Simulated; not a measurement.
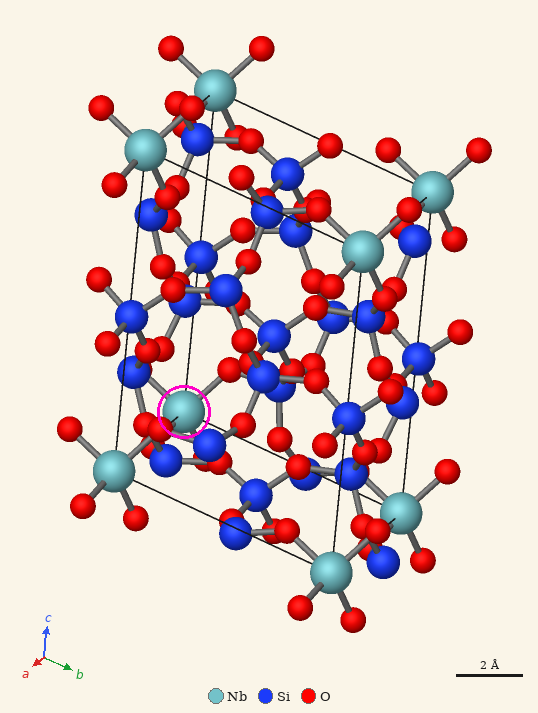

Crystal structure, ball-and-stick style, seen slightly off an axis. The wireframe shows the cell (the run's own, in a reduced setting). Every bond is drawn to its end, so some atoms lie outside the box.

Treated as bonds: Nb–O up to 2.99 Å, O–Si up to 2.05 Å (cut-off distances).

The composition is NbSi₁₁O₂₄.

> What lies around Si?

Four O in a tetrahedral arrangement at about 1.6 Å.

> Give the element and the coordination of the marked atom.

It is the only niobium atom in the cell, bonded to four O at about 1.9 Å.

> What is the topology of the bonding, in broad terms?

The bonds build a three-dimensional framework.

Starting structure: a structure as deposited in the Crystallography Open Database, repeated into a supercell with a point defect put in. The atoms were relaxed in a fixed cell with DFT, PBE, plane-wave PAW, scalar-relativistic.

Time and hardware: a run of the calculation behind this (36 atoms in its input) took 22 min of wall time on 4 threads of Arm Neoverse V1, with a peak memory of 3 GiB. The host was shared with other jobs. The program was a development build.
